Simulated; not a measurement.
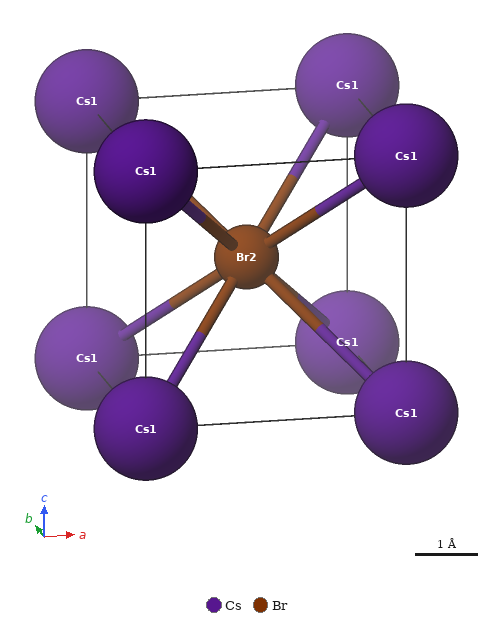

**Figure 1.** The structure (ball-and-stick view of the cell of the calculation, seen slightly off an axis; atoms are numbered from 1 in the order of the input). Near neighbours in the crystal (not all of them lie inside the picture): Cs has 8 Br at 3.78 Å; Br has 8 Cs at 3.78 Å.

## What a change does: single-point calculation on CsBr

System: CsBr (Pm-3m, 2 atoms in the cell).
Method of run 1: DFT r2SCAN, scalar-relativistic, plane waves, PAW, no spin polarisation.

The structure derives from an entry of the Crystallography Open Database. Text and figures count atoms from 1; the logs count them from 0 in places.

**Input, run 1**
```yaml
crystal:
  lattice:
    - [4.3654063332, 0.0, 0.0]
    - [0.0, 4.3654063332, 0.0]
    - [0.0, 0.0, 4.3654063332]
  atoms:
    - { symbol: Cs, position: [0.0, 0.0, 0.0] }
    - { symbol: Br, position: [0.5, 0.5, 0.5] }
basis:
  ecutwfc: 500
kpoints:
  mp_grid: { grid: [6, 6, 6] }
hamiltonian:
  xc: r2scan
scf:
  occupations: { method: gaussian, width: 0.02 }
output:
  forces: true
  stress: true
  eigenvalues: true
```

Launched with:
```bash
dft run input.yaml --threads 1 --pin off --max-ram 2560MiB --backend cpu --events-out ev --progress --plain --runs-dir out
```

Hardware: 1 thread of Intel Xeon (Sapphire Rapids), 64 GiB of memory available, shared host.

**Output, shortened to warnings, some set-up lines, iterations and results (run 1)**
```
Basis set: ecut = 500 eV, 2103 PW (Γ), exchange–correlation on 128×128×128 points (64 copies of the dense FFT grid, shifted against one another)
Symmetry: 48 space group operations
k-points: 20 of 216
Initial density: superposition of atomic densities (neutral atoms: chi_scale 0, normalization atom), corrected by the library's trained network
[...]
SCF iter   1: F=—  HF=-8482.820172 eV  |F-HF|=—  |Δ(HF+E_count)|=         —  Δρ=2.63e-3  dr2=9.30e-3  dr2_τ=2.20e-3  ethr=1.77e-3  ⟨swp⟩=8.8  Hψ=1796  notcnv=0
SCF iter   2: F=—  HF=-8482.834114 eV  |F-HF|=—  |Δ(HF+E_count)|=   1.39e-2  Δρ=1.20e-3  dr2=1.80e-3  dr2_τ=9.83e-5  ethr=5.82e-5  ⟨swp⟩=3.0  Hψ=695  notcnv=0
SCF iter   3: F=—  HF=-8482.833518 eV  |F-HF|=—  |Δ(HF+E_count)|=   5.96e-4  Δρ=2.41e-4  dr2=4.29e-5  dr2_τ=6.78e-6  ethr=1.13e-5  ⟨swp⟩=2.6  Hψ=488  notcnv=0
SCF iter   4: F=—  HF=-8482.833556 eV  |F-HF|=—  |Δ(HF+E_count)|=   3.78e-5  Δρ=6.18e-5  dr2=3.31e-6  dr2_τ=7.24e-7  ethr=2.68e-7  ⟨swp⟩=2.0  Hψ=442  notcnv=0
SCF iter   5: F=-8482.833558 eV  HF=-8482.833558 eV  |F-HF|=2.23e-7  |Δ(HF+E_count)|=   1.98e-6  Δρ=8.75e-6  dr2=8.58e-8  dr2_τ=5.61e-9  ethr=2.07e-8  ⟨swp⟩=2.0  Hψ=382  …
SCF iter   6: F=-8482.833558 eV  HF=-8482.833558 eV  |F-HF|=2.30e-9  |Δ(HF+E_count)|=   2.33e-7  Δρ=2.32e-6  dr2=4.49e-9  dr2_τ=1.75e-9  ethr=5.36e-10  ⟨swp⟩=3.0  Hψ=1036  …
SCF 1 converged in 6 iterations: F = -8482.833558 eV  dr2 = 4.49e-9
SCF converged after 6 iterations
Free energy (F): -8482.833558 eV
Harris-Foulkes:  -8482.833558 eV  (|F-HF|=2.30e-9)
Internal energy: -8482.833558 eV  (E = F + TS)
E sigma→0 (E₀):  -8482.833558 eV
Fermi energy:    4.825674 eV
--- Per-component energies (eV) ---
  E_band       = -72.994471
  E_kinetic    = 277.022256
  E_local      = -434.331676  (includes V_loc(G=0)·N_el)
  E_nonlocal   = 98.985033
  E_hartree    = 128.524984
  E_xc         = -414.542748
  E_vxc        = -253.979046  (∫ρ·V_xc dr)
  E_paw        = -7363.393732  (= ΣΔE_a)
  E_vpaw       = -30.322992  (= ΣTr[D̂ρ^β])
  E_aug_tail   = -0.000000  (compensation charges beyond the density's cutoff)
  E_vtau       = 12.582619  (kinetic-family band-sum trace: ∫τ·v_τ [+ j·A + Jᵃ·Aᵃ] dr)
  E_ewald      = -774.989360
  E_core_change = -0.108314  (= ΣΔE_core)
  E_smearing   = -0.000000  (= −TS)
  E_closure    = -0.000000  (closes the sum)
  Σ components = -8482.833558   (vs F -8482.833558, Δ=0.00e0)
--- Forces (eV/Å), atoms counted from 1 ---
  atom   1  Cs    -0.00000000     0.00000000     0.00000000
  atom   2  Br     0.00000000    -0.00000000    -0.00000000
  max |Σ_I F_I| component: 2.63e-31 eV/Å
--- Stress (GPa, compression-positive) ---
       -0.411677      -0.000000       0.000000
       -0.000000      -0.411677       0.000000
        0.000000       0.000000      -0.411677
  P = ⅓ Tr σ = -0.4117 GPa (-4.117 kbar)
```

The input of run 2 differs as follows (lines with − go, lines with + come):
```diff
-  mp_grid: { grid: [6, 6, 6] }
+  mp_grid: { grid: [6, 5, 7] }
+  max_iter: 50
```

How does run 2 compare with run 1?

The free energy of run 2 is 0.01 meV per atom higher, which comes mainly from the change of mesh; a solver setting shouldn't move a converged energy. The number of SCF iterations is the same. The irreducible k-points go from 20 to 48. On the same kind of shared host run 2 took about 1.8 times as long.

**Output, shortened to warnings, some set-up lines, iterations and results (run 2)**
```
Warning: crystal.symmetry: narrowed to the stabiliser of the k-point mesh — unitary ops 48 → 8; excluded 40 operations that carry a point of the 6×5×7 mesh (shift [0, 0, 0]) off the mesh (the run samples exactly the mesh kpoints.mp_grid names, as under crystal.symmetry.detect: false, and its converged state has the mesh's symmetry, not the crystal's; ε∞, the Born charges and the force constants …
Basis set: ecut = 500 eV, 2103 PW (Γ), exchange–correlation on 128×128×128 points (64 copies of the dense FFT grid, shifted against one another)
Symmetry: 8 space group operations
k-points: 48 of 210
Initial density: superposition of atomic densities (neutral atoms: chi_scale 0, normalization atom), corrected by the library's trained network
[...]
SCF iter   1: F=—  HF=-8482.820161 eV  |F-HF|=—  |Δ(HF+E_count)|=         —  Δρ=2.63e-3  dr2=9.26e-3  dr2_τ=2.21e-3  ethr=1.77e-3  ⟨swp⟩=8.5  Hψ=4271  notcnv=0
SCF iter   2: F=—  HF=-8482.834105 eV  |F-HF|=—  |Δ(HF+E_count)|=   1.39e-2  Δρ=1.20e-3  dr2=1.82e-3  dr2_τ=9.80e-5  ethr=5.79e-5  ⟨swp⟩=3.0  Hψ=1655  notcnv=0
SCF iter   3: F=—  HF=-8482.833502 eV  |F-HF|=—  |Δ(HF+E_count)|=   6.03e-4  Δρ=2.42e-4  dr2=4.23e-5  dr2_τ=6.79e-6  ethr=1.14e-5  ⟨swp⟩=2.7  Hψ=1230  notcnv=0
SCF iter   4: F=—  HF=-8482.833537 eV  |F-HF|=—  |Δ(HF+E_count)|=   3.56e-5  Δρ=6.05e-5  dr2=3.17e-6  dr2_τ=7.66e-7  ethr=2.65e-7  ⟨swp⟩=2.0  Hψ=1054  notcnv=0
SCF iter   5: F=-8482.833540 eV  HF=-8482.833540 eV  |F-HF|=2.14e-7  |Δ(HF+E_count)|=   2.05e-6  Δρ=8.36e-6  dr2=8.16e-8  dr2_τ=5.59e-9  ethr=1.98e-8  ⟨swp⟩=2.0  Hψ=916  …
SCF iter   6: F=-8482.833540 eV  HF=-8482.833540 eV  |F-HF|=2.47e-9  |Δ(HF+E_count)|=   2.26e-7  Δρ=2.30e-6  dr2=4.13e-9  dr2_τ=1.83e-9  ethr=5.10e-10  ⟨swp⟩=3.0  Hψ=2483  …
SCF 1 converged in 6 iterations: F = -8482.833540 eV  dr2 = 4.13e-9
SCF converged after 6 iterations
Free energy (F): -8482.833540 eV
Harris-Foulkes:  -8482.833540 eV  (|F-HF|=2.47e-9)
Internal energy: -8482.833540 eV  (E = F + TS)
E sigma→0 (E₀):  -8482.833540 eV
Fermi energy:    4.821084 eV
--- Per-component energies (eV) ---
  E_band       = -72.994230
  E_kinetic    = 277.022457
  E_local      = -434.331949  (includes V_loc(G=0)·N_el)
  E_nonlocal   = 98.985016
  E_hartree    = 128.525170
  E_xc         = -414.542846
  E_vxc        = -253.979186  (∫ρ·V_xc dr)
  E_paw        = -7363.393712  (= ΣΔE_a)
  E_vpaw       = -30.322967  (= ΣTr[D̂ρ^β])
  E_aug_tail   = -0.000000  (compensation charges beyond the density's cutoff)
  E_vtau       = 12.582634  (kinetic-family band-sum trace: ∫τ·v_τ [+ j·A + Jᵃ·Aᵃ] dr)
  E_ewald      = -774.989360
  E_core_change = -0.108314  (= ΣΔE_core)
  E_smearing   = -0.000000  (= −TS)
  E_closure    = 0.000000  (closes the sum)
  Σ components = -8482.833540   (vs F -8482.833540, Δ=0.00e0)
--- Forces (eV/Å), atoms counted from 1 ---
  atom   1  Cs     0.00000000     0.00000000     0.00000000
  atom   2  Br     0.00000000     0.00000000     0.00000000
  max |Σ_I F_I| component: 0.00e0 eV/Å
--- Stress (GPa, compression-positive) ---
       -0.411769       0.000000       0.000000
        0.000000      -0.410835       0.000000
        0.000000       0.000000      -0.411897
  P = ⅓ Tr σ = -0.4115 GPa (-4.115 kbar)
```

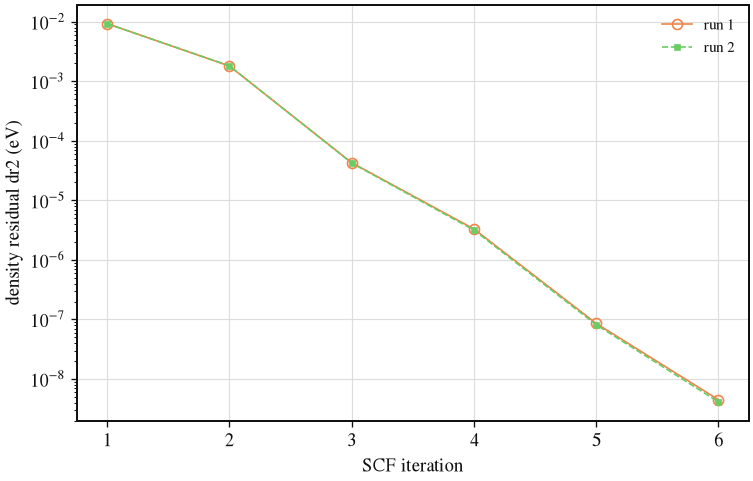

**Figure 2.** Convergence of the two runs: density residual dr2 against the SCF iteration. Run 1 takes 6 iterations in all, and run 2 takes 6.

**The two runs side by side**

| quantity | run 1 | run 2 |
| --- | --- | --- |
| outcome | converged | converged |
| free energy per atom (eV) | −4241.4168 | −4241.4168 |
| gap on the mesh (eV) | 5.06 | 5.07 |
| pressure (GPa) | −0.41 | −0.41 |
| largest force (eV/Å) | 0.000 | 0.000 |
| SCF iterations | 6 | 6 |
| irreducible k-points | 20 | 48 |
| plane waves at Γ | 2103 | 2103 |
| wall time (shared host) | 2.6 s | 4.8 s |

For run 2: A setting was made wrong on purpose: a mesh that breaks the symmetry (`kpoints.mp_grid.grid`). It hardly changed the energy here: the run converged to that of the sound run within 1 meV per atom. Warnings: the k-point mesh lowers the symmetry that the run can use.
